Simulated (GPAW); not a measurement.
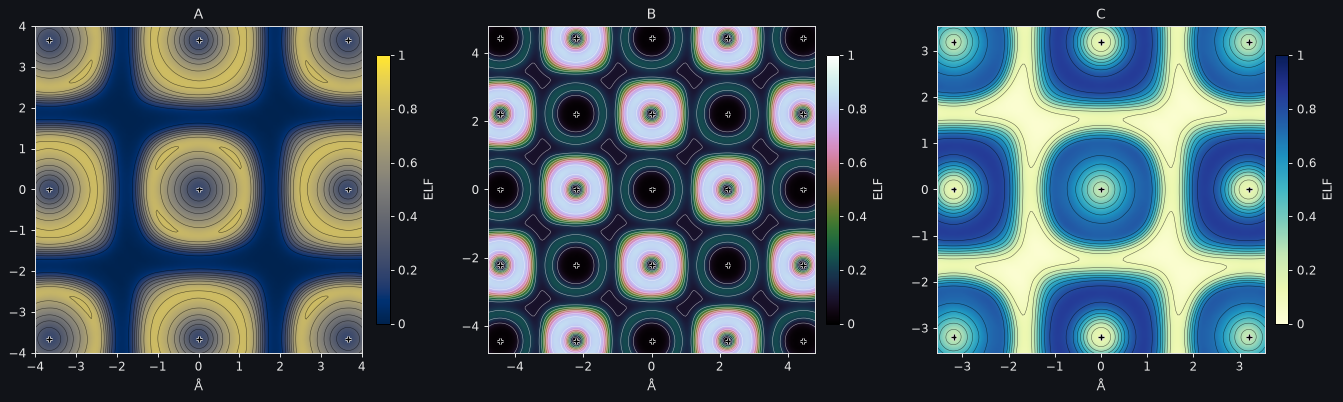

The ELF of 3 systems, each on a plane through atoms (crosses mark nuclei in the plane).

Method: Kohn-Sham DFT of a periodic cell, PBE, GPAW PAW data sets (gpaw-data 1.2.1) (GPAW 26.7.0).

System 1: MnO, the (001) plane of the conventional cell. Space group Fm-3m; a cell that goes back to a database of computed crystals (as listed there, or changed since), not necessarily the ambient phase; spin-polarised.

```
Mn O
1.0
     4.44782    0.00000    0.00000
     0.00000    4.44782    0.00000
     0.00000    0.00000    4.44782
Mn O
4 4
Direct
  0.00000 0.00000 0.00000
  0.50000 0.50000 0.00000
  0.50000 0.00000 0.50000
  0.00000 0.50000 0.50000
  0.50000 0.00000 0.00000
  0.00000 0.50000 0.00000
  0.00000 0.00000 0.50000
  0.50000 0.50000 0.50000
```

System 2: BaS, the (010) plane of the conventional cell. Space group Fm-3m.

```
Ba S
1.0
     6.38750    0.00000    0.00000
     0.00000    6.38750    0.00000
     0.00000    0.00000    6.38750
Ba S
4 4
Direct
  0.00000 0.00000 0.00000
  0.50000 0.50000 0.00000
  0.50000 0.00000 0.50000
  0.00000 0.50000 0.50000
  0.50000 0.00000 0.00000
  0.00000 0.50000 0.00000
  0.00000 0.00000 0.50000
  0.50000 0.50000 0.50000
```

System 3: CsBr, the (010) plane of the conventional cell. Space group Fm-3m; a cell that goes back to a database of computed crystals (as listed there, or changed since), not necessarily the ambient phase.

```cif
data_structure
_symmetry_space_group_name_H-M 'P 1'
_symmetry_Int_Tables_number 1
_cell_length_a 7.3221
_cell_length_b 7.3221
_cell_length_c 7.3221
_cell_angle_alpha 90.000
_cell_angle_beta 90.000
_cell_angle_gamma 90.000
_cell_volume 392.56
loop_
_atom_site_label
_atom_site_type_symbol
_atom_site_fract_x
_atom_site_fract_y
_atom_site_fract_z
_atom_site_occupancy
Cs1 Cs 0.00000 0.00000 0.00000 1
Cs2 Cs 0.50000 0.50000 0.00000 1
Cs3 Cs 0.50000 0.00000 0.50000 1
Cs4 Cs 0.00000 0.50000 0.50000 1
Br1 Br 0.50000 0.00000 0.00000 1
Br2 Br 0.00000 0.50000 0.00000 1
Br3 Br 0.00000 0.00000 0.50000 1
Br4 Br 0.50000 0.50000 0.50000 1
```

Question: Match each panel to its system.

Answer: Panel A is system 3, CsBr: the plane holds Cs and Br. Cs–Br (3.66 Å): the ELF is about 0.05 at the midpoint (an ionic contact with no shared pair). Panel B is system 1, MnO: the plane holds Mn and O. Mn–O (2.22 Å): the ELF peaks at about 0.85 in the valence shell of O, 0.6 Å from its nucleus, and is about 0.15 at the midpoint; no shared electron pair shows on this line. Panel C is system 2, BaS: the plane holds Ba and S. Ba–S (3.19 Å): the ELF peaks at about 0.85 in the valence shell of S, 1.0 Å from its nucleus, and drops to about 0.10 between the two atoms: an ionic contact with no shared pair.

Cost: 3 timed runs behind this (PBE single point; inputs of 2 atoms) took 13 to 61 s of wall time each, on one thread of Arm Neoverse V1 or Arm Neoverse V2. The hosts were shared with other jobs, which can slow a run.
